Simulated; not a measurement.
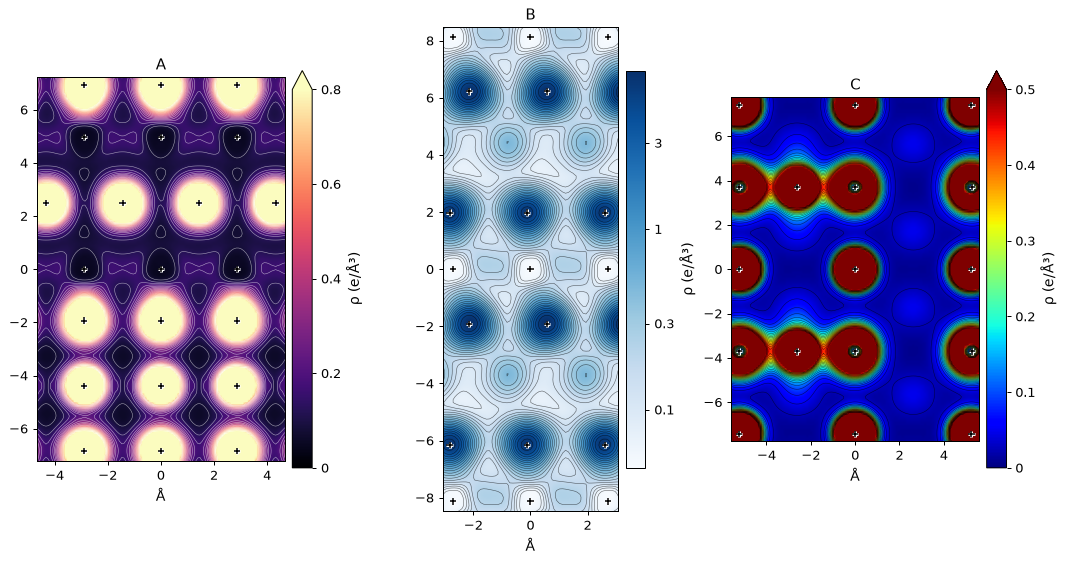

The valence charge density (pseudo) of 3 systems, each on a plane through atoms (crosses mark nuclei in the plane).

Computed with an electronic-structure code, DFT, r2SCAN+rVV10, plane waves, PAW.

System 1: Al₂GaN₃, the (010) plane of the conventional cell. Space group Immm; a cell that goes back to a database of computed crystals (as listed there, or changed since), not necessarily the ambient phase; started from the Ca2CuO3-71 prototype, which need not be the ambient phase.

```yaml
crystal:
  lattice:
    - [2.87868, 0.00000, 0.00000]
    - [0.00000, 3.23452, 0.00000]
    - [0.00000, 0.00000, 13.77061]
  atoms:
    - { symbol: Al, position: [0.00000, 0.50000, 0.31893] }
    - { symbol: Al, position: [0.50000, 0.00000, 0.81893] }
    - { symbol: Al, position: [0.50000, 0.00000, 0.18107] }
    - { symbol: Al, position: [0.00000, 0.50000, 0.68107] }
    - { symbol: Ga, position: [0.00000, 0.50000, 0.00000] }
    - { symbol: Ga, position: [0.50000, 0.00000, 0.50000] }
    - { symbol: N, position: [0.00000, 0.00000, 0.00000] }
    - { symbol: N, position: [0.50000, 0.50000, 0.50000] }
    - { symbol: N, position: [0.50000, 0.00000, 0.32157] }
    - { symbol: N, position: [0.00000, 0.50000, 0.82157] }
    - { symbol: N, position: [0.00000, 0.50000, 0.17843] }
    - { symbol: N, position: [0.50000, 0.00000, 0.67843] }
```

System 2: K₂SnBr₆, the (011) plane of the conventional cell. Space group Fm-3m; a cell that goes back to a database of computed crystals (as listed there, or changed since), not necessarily the ambient phase; started from the database structure prototype, which need not be the ambient phase.

```yaml
crystal:
  lattice:
    - [10.49026, 0.00000, 0.00000]
    - [0.00000, 10.49026, 0.00000]
    - [0.00000, 0.00000, 10.49026]
  atoms:
    - { symbol: K, position: [0.75000, 0.25000, 0.25000] }
    - { symbol: K, position: [0.25000, 0.75000, 0.25000] }
    - { symbol: K, position: [0.25000, 0.25000, 0.75000] }
    - { symbol: K, position: [0.75000, 0.75000, 0.75000] }
    - { symbol: K, position: [0.25000, 0.25000, 0.25000] }
    - { symbol: K, position: [0.75000, 0.75000, 0.25000] }
    - { symbol: K, position: [0.75000, 0.25000, 0.75000] }
    - { symbol: K, position: [0.25000, 0.75000, 0.75000] }
    - { symbol: Sn, position: [0.00000, 0.00000, 0.00000] }
    - { symbol: Sn, position: [0.50000, 0.50000, 0.00000] }
    - { symbol: Sn, position: [0.50000, 0.00000, 0.50000] }
    - { symbol: Sn, position: [0.00000, 0.50000, 0.50000] }
    - { symbol: Br, position: [0.00000, 0.00000, 0.24857] }
    - { symbol: Br, position: [0.50000, 0.50000, 0.24857] }
    - { symbol: Br, position: [0.50000, 0.00000, 0.74857] }
    - { symbol: Br, position: [0.00000, 0.50000, 0.74857] }
    - { symbol: Br, position: [0.50000, 0.00000, 0.25143] }
    - { symbol: Br, position: [0.00000, 0.50000, 0.25143] }
    - { symbol: Br, position: [0.00000, 0.00000, 0.75143] }
    - { symbol: Br, position: [0.50000, 0.50000, 0.75143] }
    - { symbol: Br, position: [0.24857, 0.00000, 0.00000] }
    - { symbol: Br, position: [0.74857, 0.50000, 0.00000] }
    - { symbol: Br, position: [0.74857, 0.00000, 0.50000] }
    - { symbol: Br, position: [0.24857, 0.50000, 0.50000] }
    - { symbol: Br, position: [0.00000, 0.24857, 0.00000] }
    - { symbol: Br, position: [0.50000, 0.74857, 0.00000] }
    - { symbol: Br, position: [0.50000, 0.24857, 0.50000] }
    - { symbol: Br, position: [0.00000, 0.74857, 0.50000] }
    - { symbol: Br, position: [0.75143, 0.00000, 0.00000] }
    - { symbol: Br, position: [0.25143, 0.50000, 0.00000] }
    - { symbol: Br, position: [0.25143, 0.00000, 0.50000] }
    - { symbol: Br, position: [0.75143, 0.50000, 0.50000] }
    - { symbol: Br, position: [0.50000, 0.25143, 0.00000] }
    - { symbol: Br, position: [0.00000, 0.75143, 0.00000] }
    - { symbol: Br, position: [0.00000, 0.25143, 0.50000] }
    - { symbol: Br, position: [0.50000, 0.75143, 0.50000] }
```

System 3: Al₂O₃, the (11̄0) plane of the conventional cell. Space group Fdd2; a cell that goes back to a database of computed crystals (as listed there, or changed since), not necessarily the ambient phase; started from the Au2O3-43 prototype, which need not be the ambient phase.

```cif
data_structure
_symmetry_space_group_name_H-M 'P 1'
_symmetry_Int_Tables_number 1
_cell_length_a 8.9812
_cell_length_b 13.5548
_cell_length_c 2.7218
_cell_angle_alpha 90.000
_cell_angle_beta 90.000
_cell_angle_gamma 90.000
_cell_volume 331.35
loop_
_atom_site_label
_atom_site_type_symbol
_atom_site_fract_x
_atom_site_fract_y
_atom_site_fract_z
_atom_site_occupancy
Al1 Al 0.36995 0.44832 0.74623 1
Al2 Al 0.86995 0.44832 0.24623 1
Al3 Al 0.36995 0.94832 0.24623 1
Al4 Al 0.86995 0.94832 0.74623 1
Al5 Al 0.13005 0.05168 0.74623 1
Al6 Al 0.63005 0.05168 0.24623 1
Al7 Al 0.13005 0.55168 0.24623 1
Al8 Al 0.63005 0.55168 0.74623 1
Al9 Al 0.38005 0.19832 0.99623 1
Al10 Al 0.88005 0.19832 0.49623 1
Al11 Al 0.38005 0.69832 0.49623 1
Al12 Al 0.88005 0.69832 0.99623 1
Al13 Al 0.11995 0.30168 0.99623 1
Al14 Al 0.61995 0.30168 0.49623 1
Al15 Al 0.11995 0.80168 0.49623 1
Al16 Al 0.61995 0.80168 0.99623 1
O1 O 0.00000 0.00000 0.28754 1
O2 O 0.50000 0.00000 0.78754 1
O3 O 0.00000 0.50000 0.78754 1
O4 O 0.50000 0.50000 0.28754 1
O5 O 0.25000 0.25000 0.53754 1
O6 O 0.75000 0.25000 0.03754 1
O7 O 0.25000 0.75000 0.03754 1
O8 O 0.75000 0.75000 0.53754 1
O9 O 0.26746 0.07890 0.20646 1
O10 O 0.76746 0.07890 0.70646 1
O11 O 0.26746 0.57890 0.70646 1
O12 O 0.76746 0.57890 0.20646 1
O13 O 0.23254 0.42110 0.20646 1
O14 O 0.73254 0.42110 0.70646 1
O15 O 0.23254 0.92110 0.70646 1
O16 O 0.73254 0.92110 0.20646 1
O17 O 0.01746 0.17110 0.95646 1
O18 O 0.51746 0.17110 0.45646 1
O19 O 0.01746 0.67110 0.45646 1
O20 O 0.51746 0.67110 0.95646 1
O21 O 0.48254 0.32890 0.95646 1
O22 O 0.98254 0.32890 0.45646 1
O23 O 0.48254 0.82890 0.45646 1
O24 O 0.98254 0.82890 0.95646 1
```

### Which map belongs to which system?

Panel A is system 1, Al₂GaN₃: the plane holds Al, Ga and N. Al–N (1.93 Å): ρ at the midpoint is about 0.65 e/Å³. Panel B is system 3, Al₂O₃: the plane holds Al and O. Panel C is system 2, K₂SnBr₆: the plane holds K, Sn and Br. Sn–Br (2.61 Å): ρ is about 0.45 e/Å³ halfway.

Timing: 3 timed runs behind this (r2SCAN+rVV10 relaxation; inputs of 6 to 10 atoms) took 34 s to 3.5 min of wall time each, on 2 to 4 threads of Arm Neoverse V1 or Arm Neoverse V2. Launch command of the longest: `dft run input.yaml --threads 2 --pin off --max-ram 2211MiB --backend cpu --events-out ev --progress --plain --runs-dir out`. The hosts were shared, so the times are rough. The program was a development build.
